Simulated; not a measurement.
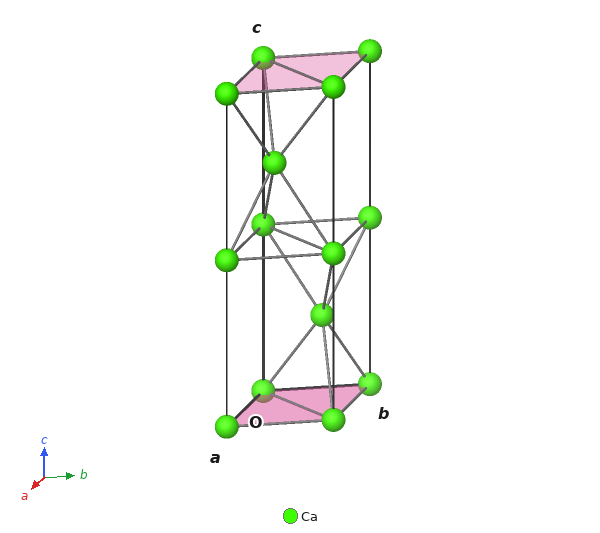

For Ca, the geometry relaxed at fixed volume with DFT r2SCAN, scalar-relativistic, plane waves, PAW: every member of one family of equally spaced planes, hx + ky + lz = a whole number, that cuts the unit cell is shaded (one member passes through the origin O). All values are computed from the atomic coordinates in the standard setting (tolerance 0.002 Å).

a = 3.975 Å, b = 3.975 Å, c = 13.028 Å, α = 90.00°, β = 90.00°, γ = 120.00°.

**Which (hkl) family is drawn?**

(0 0 1), in four indices (0 0 0 1); the opposite sign names the same planes. The member next to the origin meets the axes a never, b never, c at 1.

**What is the spacing?**

d = 13.028 Å.

**Which atoms of the cell lie in these planes (within 0.03 Å)?**

1 of the 4 Ca.

Run time: the r2SCAN fixed-volume relaxation behind this (4 atoms in its input) took 55 s of wall time on one thread of Arm Neoverse V1. The host was shared, and the program was a development build.
